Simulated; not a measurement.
Ti6O: single-point calculation (part 1 of 2)

Ti6O (slab, 21 atoms in the cell), computed with DFT PBE, scalar-relativistic, plane waves, PAW, no spin polarisation.

The structure derives from an entry of the Crystallography Open Database. It belongs to a series of runs on one base structure; here: (1 0 0) slab cut from the bulk.

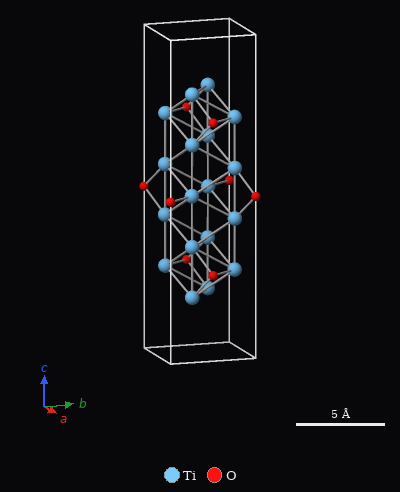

Figure 1. The structure as given in the input (ball-and-stick view of the cell of the calculation, with the vacuum cut short, seen slightly off an axis). An atom can appear more than once, as a periodic image.

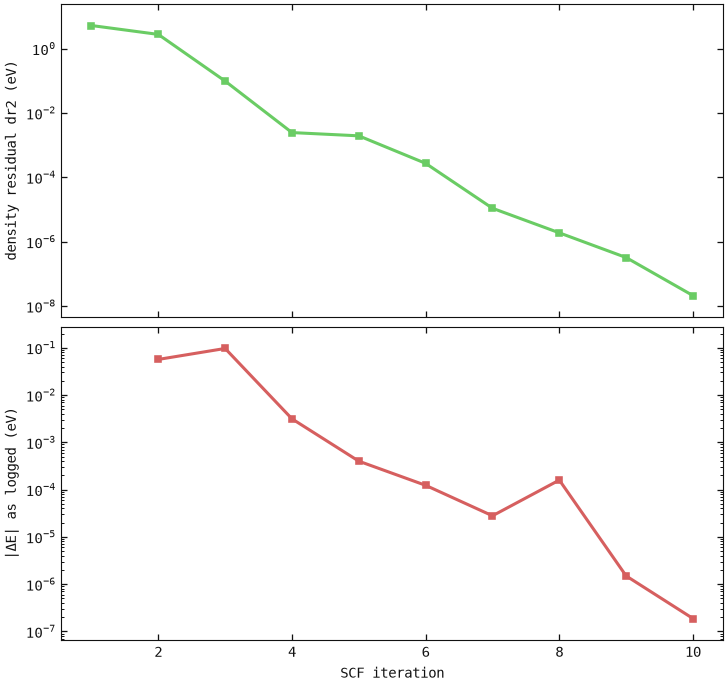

Figure 2. Convergence of the self-consistent field: density residual dr2 and size of the energy change against the SCF iteration. The residual falls at every step.

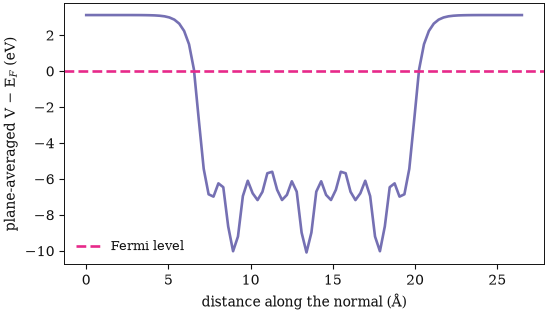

Figure 3. Plane average of the electrostatic potential energy of an electron across the cell, from the Fermi level. The vacuum level lies 3.12 eV above the Fermi level.

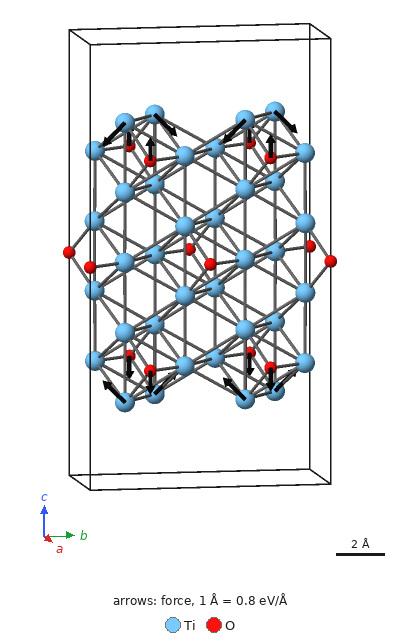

Figure 4. Forces on the atoms as black arrows (ball-and-stick view of the 1 × 2 repeat of the cell, with the vacuum cut short, seen slightly off an axis); the smallest are left out. The largest act on Ti1, Ti2, Ti20, Ti21 (1.10 eV/Å); O5, O19 (0.81 eV/Å). Atoms are counted from 1 in the order of the input and aren't labelled in the picture. The geometry is not a stationary point of this energy.

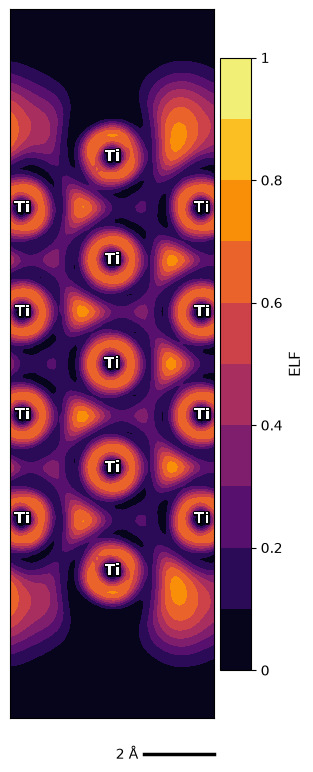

Figure 5. ELF on the (100) plane of the calculation cell, a cut from vacuum to vacuum. Atoms in the plane: Ti. Ti–Ti (2.93 Å): the ELF is about 0.20 at the midpoint; no localised pair between them. The strong features right at Ti lie inside the PAW spheres (semicore, d or f shells) and say nothing about bonding. The plotted fields are those of the smooth pseudo-waves, so they aren't physical inside the PAW spheres.

These pictures come from the run below.

### Input file
```yaml
crystal:
  lattice:
    - [4.7492081195, 0.0, 0.0]
    - [0.0, 5.114891963, 0.0]
    - [0.0, 0.0, 26.7929014453]
  atoms:
    - { symbol: Ti, position: [0.7397348328, 0.3344302408, 0.2799248904] }
    - { symbol: Ti, position: [0.2602651672, 0.6655697592, 0.2799248904] }
    - { symbol: Ti, position: [0.7397348328, 0.8311395183, 0.3346716429] }
    - { symbol: Ti, position: [0.2602651672, 0.1688604817, 0.3346716429] }
    - { symbol: O, position: [0.0, 0.5, 0.3346716429] }
    - { symbol: Ti, position: [0.7397348328, 0.3344302408, 0.3894183954] }
    - { symbol: Ti, position: [0.2602651672, 0.6655697592, 0.3894183954] }
    - { symbol: Ti, position: [0.7397348328, 0.8344302408, 0.4452532475] }
    - { symbol: Ti, position: [0.2602651672, 0.1655697592, 0.4452532475] }
    - { symbol: Ti, position: [0.7397348328, 0.3311395183, 0.5] }
    - { symbol: Ti, position: [0.2602651672, 0.6688604817, 0.5] }
    - { symbol: O, position: [0.0, 0.0, 0.5] }
    - { symbol: Ti, position: [0.7397348328, 0.8344302408, 0.5547467525] }
    - { symbol: Ti, position: [0.2602651672, 0.1655697592, 0.5547467525] }
    - { symbol: Ti, position: [0.7397348328, 0.3344302408, 0.6105816046] }
    - { symbol: Ti, position: [0.2602651672, 0.6655697592, 0.6105816046] }
    - { symbol: Ti, position: [0.7397348328, 0.8311395183, 0.6653283571] }
    - { symbol: Ti, position: [0.2602651672, 0.1688604817, 0.6653283571] }
    - { symbol: O, position: [0.0, 0.5, 0.6653283571] }
    - { symbol: Ti, position: [0.7397348328, 0.3344302408, 0.7200751096] }
    - { symbol: Ti, position: [0.2602651672, 0.6655697592, 0.7200751096] }
basis:
  ecutwfc: 420
kpoints:
  mp_grid: { grid: [7, 7, 1] }
hamiltonian:
  xc: pbe
scf:
  occupations: { method: gaussian, width: 0.1 }
output:
  forces: true
  stress: true
  eigenvalues: true
  write_density: true
  write_potential: true
  elf: true
  volumetric_format: npy
efield:
  axis: 3
  dipole_correction: true
  ramp_width: 0.04
```

Command:
```bash
dft run input.yaml --threads 4 --pin off --max-ram 10240MiB --backend cpu --events-out ev --progress --plain --runs-dir out
```

### What the program printed
```
Engine: dft, x86_64-unknown-linux-gnu
Pseudopotentials: kind: paw
Pseudopotential: Ti, paw, valence charge 12, recommended cutoff 420 eV (normal), Ti.paw
Pseudopotential: O, paw, valence charge 6, recommended cutoff 420 eV (normal), O.paw
Functional definition: PBE
  parameter kappa = 0.804
  parameter beta = 0.06672455060314922
  exchange = pbe_x(kappa = kappa, mu = beta*pi^2/3)
  correlation = pbe_c(beta = beta)
Crystal: 21 atoms, lattice volume = 650.845 Å³
Basis set: ecut = 420 eV, 12747 PW (Γ), exchange–correlation on 64×72×360 points (8 copies of the dense FFT grid, shifted against one another)
Bands: 141, of which v1, the nominal top of the filled ones, is band 117 counted from 1 (116 counted from 0)
Symmetry: 2 space group operations
k-points: 25 of 49
Non-local potential: Ti, projectors of the file, l = 0: 3, l = 1: 2, l = 2: 3, l = 3: 1
Non-local potential: O, projectors of the file, l = 0: 2, l = 1: 2, l = 2: 1
PAW form: soft (Blöchl's): semilocal exchange-correlation on the pseudo side does not see the compensation charge
PAW one-centre angular grid: Ti, 590 points (default); XC on 64 Gauss nodes
PAW one-centre angular grid: O, 110 points (default); XC on 64 Gauss nodes
Initial density: superposition of atomic densities (neutral atoms: chi_scale 0, normalization atom), corrected by the library's trained network
Initial wavefunctions: pseudopotential atomic-orbital guess
Functional: x = pbe(κ = 0.804, μ = 0.2195149727645171), c = pbe(β = 0.06672455060314922)
SCF iter   1: F=—  HF=-46699.455079 eV  |F-HF|=—  |Δ(HF+E_count)|=         —  Δρ=1.01e-2  dr2=5.19e0  ethr=1.77e-3  p=0.000 e·Å  D=1.97e-13 V/Å  ΔV_dip=-0.00 eV  dr2_dipole=9.61e-9  V_vac-E_F(+/−)=3.76/3.76 eV  ⟨swp⟩=8.8  Hψ=16190  notcnv=0
efield: sawtooth ramp at fractional position 0.9800 (placed from the atoms, in the widest stretch of the axis that holds none; the zero of the levels goes with the place), width 0.0400; the density the first Hamiltonian is built on has a dipole p = 0.000 e·Å; the dipole correction subtracts the counter field D = 1.97e-13 V/Å, which shifts the + side's vacuum level by -0.00 eV against the − side's; the planar-averaged density in the ramp window peaks in size at 7.8e-5 e/Å³
preconditioner: auto → LDOS  [metal: Δε(μ)=0.006 eV  Ē_g=3.421 eV  σ=0.100 eV  W_gap=0.03  n_scr=138 (ndim 8)  ℏωp=13.3 eV  f_vac=0.442  D(μ)=19.89/eV (n_scr^D=140)  β→1.0]
SCF iter   2: F=—  HF=-46699.398375 eV  |F-HF|=—  |Δ(HF+E_count)|=   5.67e-2  Δρ=9.44e-3  dr2=2.75e0  ethr=1.77e-3  p=-0.000 e·Å  D=-7.42e-7 V/Å  ΔV_dip=0.00 eV  dr2_dipole=1.06e-8  V_vac-E_F(+/−)=2.90/2.90 eV  ⟨swp⟩=2.4  Hψ=5491  notcnv=0  defer=204
SCF iter   3: F=—  HF=-46699.301687 eV  |F-HF|=—  |Δ(HF+E_count)|=   9.67e-2  Δρ=1.81e-3  dr2=9.75e-2  ethr=1.18e-3  p=-0.000 e·Å  D=-1.40e-6 V/Å  ΔV_dip=0.00 eV  dr2_dipole=5.83e-11  V_vac-E_F(+/−)=3.25/3.25 eV  ⟨swp⟩=2.0  Hψ=4702  notcnv=0  defer=228
SCF iter   4: F=—  HF=-46699.298542 eV  |F-HF|=—  |Δ(HF+E_count)|=   3.14e-3  Δρ=4.50e-4  dr2=2.45e-3  ethr=4.17e-5  p=-0.000 e·Å  D=-8.68e-7 V/Å  ΔV_dip=0.00 eV  dr2_dipole=3.63e-10  V_vac-E_F(+/−)=3.16/3.16 eV  ⟨swp⟩=2.0  Hψ=4796  notcnv=0  defer=147
SCF iter   5: F=—  HF=-46699.298941 eV  |F-HF|=—  |Δ(HF+E_count)|=   3.99e-4  Δρ=4.20e-4  dr2=1.94e-3  ethr=1.05e-6  p=-0.000 e·Å  D=-5.61e-7 V/Å  ΔV_dip=0.00 eV  dr2_dipole=9.21e-12  V_vac-E_F(+/−)=3.12/3.12 eV  ⟨swp⟩=3.0  Hψ=5661  notcnv=0  defer=147
SCF iter   6: F=—  HF=-46699.298818 eV  |F-HF|=—  |Δ(HF+E_count)|=   1.23e-4  Δρ=1.06e-4  dr2=2.71e-4  ethr=8.29e-7  p=-0.000 e·Å  D=-3.84e-7 V/Å  ΔV_dip=0.00 eV  dr2_dipole=2.44e-11  V_vac-E_F(+/−)=3.12/3.12 eV  ⟨swp⟩=2.0  Hψ=3774  notcnv=0  defer=147
SCF iter   7: F=—  HF=-46699.298845 eV  |F-HF|=—  |Δ(HF+E_count)|=   2.79e-5  Δρ=3.81e-5  dr2=1.09e-5  ethr=1.16e-7  p=-0.000 e·Å  D=-1.49e-7 V/Å  ΔV_dip=0.00 eV  dr2_dipole=5.05e-12  V_vac-E_F(+/−)=3.12/3.12 eV  ⟨swp⟩=2.0  Hψ=4220  notcnv=0  defer=147
SCF iter   8: F=—  HF=-46699.298686 eV  |F-HF|=—  |Δ(HF+E_count)|=   1.59e-4  Δρ=1.62e-5  dr2=1.88e-6  ethr=4.65e-9  p=-0.000 e·Å  D=-3.00e-8 V/Å  ΔV_dip=0.00 eV  dr2_dipole=1.93e-18  V_vac-E_F(+/−)=3.12/3.12 eV  ⟨swp⟩=2.8  Hψ=4881  notcnv=0  defer=147
SCF iter   9: F=—  HF=-46699.298688 eV  |F-HF|=—  |Δ(HF+E_count)|=   1.49e-6  Δρ=4.83e-6  dr2=3.21e-7  ethr=8.04e-10  p=0.000 e·Å  D=9.94e-9 V/Å  ΔV_dip=-0.00 eV  dr2_dipole=2.07e-13  V_vac-E_F(+/−)=3.12/3.12 eV  ⟨swp⟩=2.4  Hψ=4632  notcnv=0  defer=147
SCF iter  10: F=-46699.298688 eV  HF=-46699.298688 eV  |F-HF|=5.52e-8  |Δ(HF+E_count)|=   1.87e-7  Δρ=1.87e-6  dr2=2.11e-8  ethr=4.27e-11  p=0.000 e·Å  D=1.23e-8 V/Å  ΔV_dip=-0.00 eV  dr2_dipole=5.02e-15  V_vac-E_F(+/−)=3.12/3.12 eV  ⟨swp⟩=25.4  Hψ=27470  notcnv=0
SCF 1 converged in 10 iterations: F = -46699.298688 eV  dr2 = 2.11e-8
  greatest PAW one-centre occupation: 0.999 electrons in one spin orbital (limit 2), on the Ti atom at site 8 (counted from 0), in its partial waves of l = 0
WARN: The output density's exchange-correlation potential varies sharply where the density is thin. Do not read a vacuum level from v_tot or v_xc, or from such a field of the output density. On a cell that repeats whose density bears no net charge and no dipole along the vacuum's axis use v_es (v_loc + v_h of the components); under efield.dipole_correction with no amplitude use v_es + v_field, which holds any external_charges[].barrier, or the levels of the report's work_function block, which leave it out; under a non-zero efield.amplitude the vacuum is tilted and has no level; on a cell that repeats and bears such a dipole with no correction it is tilted too, and efield.dipole_correction with no amplitude gives each side of its ramp a level where efield: is served; in a cell that repeats whose density bears a net charge (total_charge, or a fill off its count) it is curved and has none; of a slab under crystal.periodic whose density bears no net charge use v_es, which has a level on each side, short of where the two are joined; of another it falls or rises all the way out and has none; of a slab beside external_charges read slab_vacuum_level instead, which it has where they leave it neutral. The grid or the basis barely resolves most such structure, and the values can differ between equally converged runs; as a rule a tighter scf.convergence.dr2_threshold does not remove it. Where the density itself ripples (under the LDA too) a higher basis.ecutwfc lessens it. The files hold the spikes' plane waves up to the density's cutoff. Files: v_tot_of_output_density and the like, and their columns of v_z.tsv (output.write_potential); v_xc_of_output_density and the like, and their columns of v_comp_z.tsv (output.write_potential_components). Measured: with its Gaussian average of σ = 0.25 Å subtracted twice, the exchange-correlation potential is over 0.1 eV at 1579 of the grid points where the equally averaged density (valence and model cores) is under 1e-3 e/Å³, and 0.982 eV at the most among them, at an averaged density of 1.3e-7 e/Å³. The input density's (outcome.potential() and, of a run that writes arrays, v_tot and v_xc) is over 0.1 eV, so measured, at 78 points of its own thin density, 0.172 eV at the most. See output.write_potential in the manual, Limitations
SCF converged after 10 iterations
Free energy (F): -46699.298688 eV
Harris-Foulkes:  -46699.298688 eV  (|F-HF|=5.52e-8)
Internal energy: -46699.181010 eV  (E = F + TS)
E sigma→0 (E₀):  -46699.239849 eV
Entropy (-TS):   -0.117678 eV (-5.604 meV/atom)
Fermi energy:    5.276715 eV
Dipole field:    D = -0.000000 V/Å  (p = -0.000000 e·Å, saw-weighted, corrected)
Work function:   Φ+ = 3.1167 eV   Φ− = 3.1167 eV
Levels:          The Fermi level and band energies are counted from a zero that moves with the ramp; work functions are not
```

The PBE single point behind this (21 atoms in its input) took 53 s of wall time on 4 threads of Intel Xeon 6975P-C (Granite Rapids), with a peak memory of 2.9 GiB. The host was shared, and the program was a development build.
